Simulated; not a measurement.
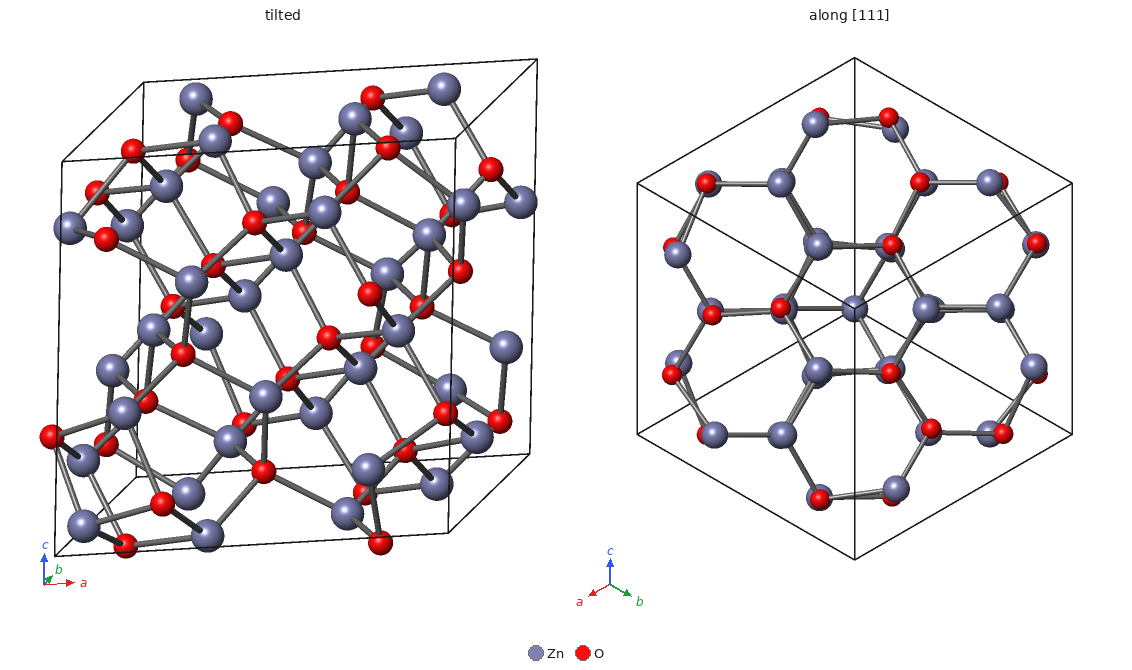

Shown here is a ball-and-stick view of the crystal, taken slightly off an axis and along [111]. Atoms at the boundary of the simulation cell (the box) are drawn once for each face, edge or corner they touch.

- Chemical formula Zn25O24.
- The atoms follow space group R3 (No. 146); the Bravais lattice is rhombohedral (trigonal R).
- With Z = 1, the cell contains 25 Zn, 24 O.
- Numbers of contacts at bonding distance: Zn 4 to 6 (mean 4.1) and O 4 to 5 (mean 4.2). Some metal-metal contacts may not be counted.

The structure was taken from a structure listed in the Materials Project, repeated into a supercell with a point defect put in. The atoms were relaxed in a fixed cell with the program, DFT PBE, scalar-relativistic, plane waves, PAW.

Run time: the PBE relaxation behind this (49 atoms in its input) took 3.8 min of wall time on 4 threads of Arm Neoverse V1, with a peak memory of 3.1 GiB. The host was shared with other jobs. The program was a development build.
